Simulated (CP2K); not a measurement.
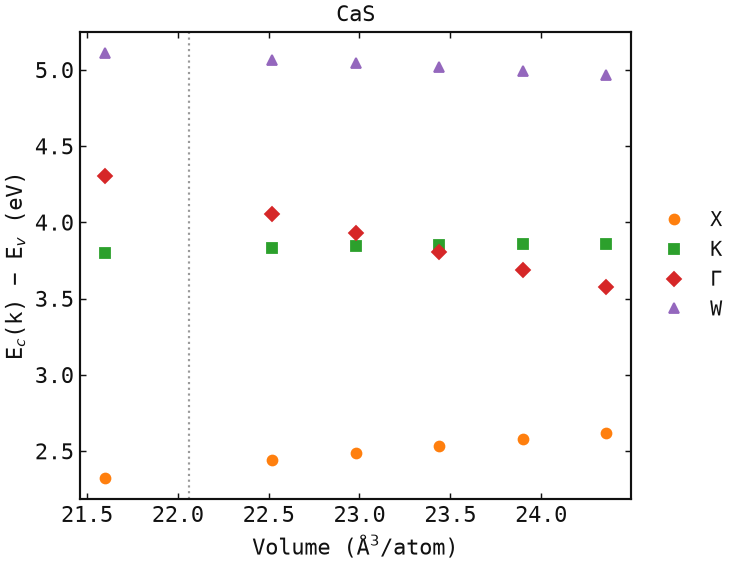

Lowest conduction level at each named k point, counted from the valence-band top at Γ. One run is left out (dotted line).

System: rocksalt CaS, space group Fm-3m, 2 atoms in the primitive cell. The cell is scaled uniformly. Method: PBEsol, POTENTIAL_UZH Ca GTH-PBE-q10, S GTH-PBE-q6; TZVP-MOLOPT-PBE-GTH basis, no spin polarisation, no spin-orbit coupling, 8×8×8 k mesh (CP2K).

| volume | X (eV) | K (eV) | Γ (eV) | W (eV) |
| --- | --- | --- | --- | --- |
| 21.60 Å³/atom | 2.32 | 3.80 | 4.30 | 5.11 |
| 22.52 Å³/atom | 2.44 | 3.83 | 4.05 | 5.07 |
| 22.98 Å³/atom | 2.49 | 3.84 | 3.93 | 5.04 |
| 23.44 Å³/atom | 2.54 | 3.85 | 3.81 | 5.02 |
| 23.90 Å³/atom | 2.58 | 3.86 | 3.69 | 4.99 |
| 24.36 Å³/atom | 2.62 | 3.86 | 3.58 | 4.97 |

What does the missing run, at 22.06 Å³/atom, give?

Fits through the other points against the logarithm of the volume give 2.38 eV at X, 3.82 eV at K, 4.18 eV at Γ and 5.09 eV at W (straight lines). The run itself gives 2.38, 3.82, 4.19 and 5.09 eV, within 0.01 eV of the estimates.

What are the deformation potentials dE/d ln V?

Straight lines against ln V have slopes of +2.4 eV at X, +0.5 eV at K, −6.1 eV at Γ and −1.2 eV at W.

Which of these conduction levels is lowest, and does that change?

The lowest is the one at X, over the whole range, so among these points the gap stays indirect.

The potentials were made for another functional. The basis of atomic orbitals isn't converged, which shifts gaps and empty levels. LDA, GGA and most meta-GGA functionals understate gaps.

Run times: 7 timed runs behind this (PBEsol single point; inputs of 2 atoms) took 24 to 30 s of wall time each (median 28 s), on one thread of Arm Neoverse N1. Launch command: `OMP_NUM_THREADS=1 cp2k.psmp -i cas_eos.inp -o cas_eos.out`. The hosts were shared with other jobs.
